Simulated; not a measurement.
This input was run:

```yaml
crystal:
  lattice:
    - [1.604761016, 0.9265092046, 3.4939788749]
    - [-1.604761016, 0.9265092046, 3.4939788749]
    - [0.0, -1.8530184092, 3.4939788749]
  atoms:
    - { symbol: Mg, position: [0.0, 0.0, 0.0] }
    - { symbol: O, position: [0.571214, 0.571214, 0.571214] }
    - { symbol: O, position: [0.428786, 0.428786, 0.428786] }
hamiltonian:
  xc: lda
  pseudopotentials: { kind: paw }
kpoints:
  mp_grid: { grid: [10, 10, 10] }
  band_path:
    path:
      - [[0.0, 0.0, 0.0], [0.5, 0.0, 0.0], [0.5, 0.2135445148, -0.2135445148]]
      - [[0.7864554852, 0.5, 0.2135445148], [0.5, 0.5, 0.5], [0.0, 0.0, 0.0], [0.3567722574, 0.0, -0.3567722574]]
      - [[0.6432277426, 0.3567722574, 0.0], [0.5, 0.5, 0.0], [0.6432277426, 0.6432277426, 0.2135445148], [0.5, 0.5, 0.5]]
      - [[0.5, 0.0, 0.0], [0.7864554852, 0.3567722574, 0.3567722574]]
    npoints: 14
scf:
  occupations: { method: fermi_dirac, width: 0.05 }
  n_extra_bands: 7
output:
  forces: true
  stress: true
  eigenvalues: true
  fatbands: true
```

System: MgO₂, space group R-3m (No. 166), 3 atoms in the primitive cell.

Method: LDA, built-in PAW, no spin polarisation, no spin-orbit coupling, 10×10×10 k mesh, 420 eV cutoff, Fermi-Dirac smearing of 0.05 eV.

What does the calculation give for the electronic structure? The path is Γ–L–B1|B–Z–Γ–X|Q–F–P1–Z|L–P.

A semiconductor. The gap along this path is 2.19 eV and direct: both edges lie at Z. Two bands meet at the valence-band top at Z: it is doubly degenerate (spin aside). The top valence band spans 1.4 eV and the lowest conduction band 2.5 eV. The direct gaps are 3.83 eV at P1, 3.83 eV at P and 5.17 eV at Γ.

The PAW data sets were made with another functional. LDA, GGA and most meta-GGA functionals understate gaps. The cell is at −10 GPa in this functional. The cell comes from a database of computed structures, and whether it is the stable form of this composition wasn't checked. In reduced coordinates of the cell that was run, L is (0.5, 0, 0), B1 is (0.5, 0.214, −0.214), B is (0.786, 0.5, 0.214), Z is (0.5, 0.5, 0.5), X is (0.357, 0, −0.357), Q is (0.643, 0.357, 0), F is (0.5, 0.5, 0), P1 is (0.643, 0.643, 0.214) and P is (0.786, 0.357, 0.357).

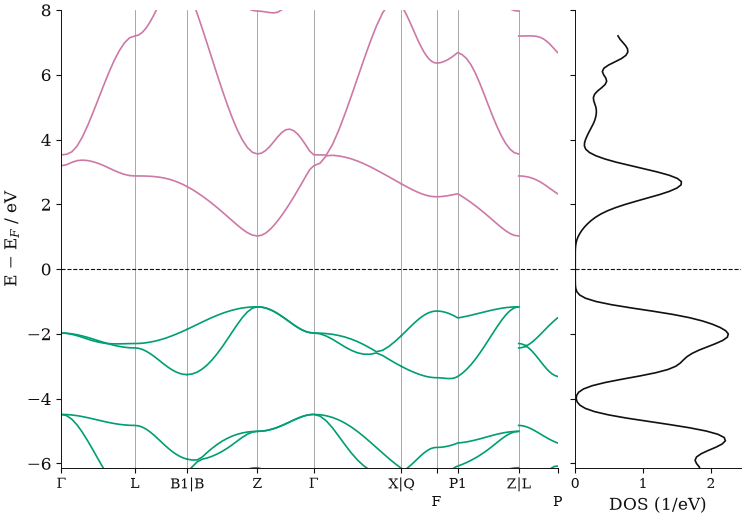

Band structure and density of states. Energies are counted from the Fermi level. The DOS curve is built from the levels of the k mesh with Gaussians 0.55 eV wide, which also blur the band edges; ripples of that width can come from the mesh.

A run of the LDA band structure behind this (3 atoms in its input) needed 4.5 s (wall time) on one thread of Intel Xeon at 2.3 GHz, with a peak memory of 0.35 GiB. Launch command: `dft run input.yaml --threads 1 --pin off --max-ram 3584MiB --backend cpu --events-out ev --progress --plain --runs-dir out`. The host was shared, and the program was a development build.
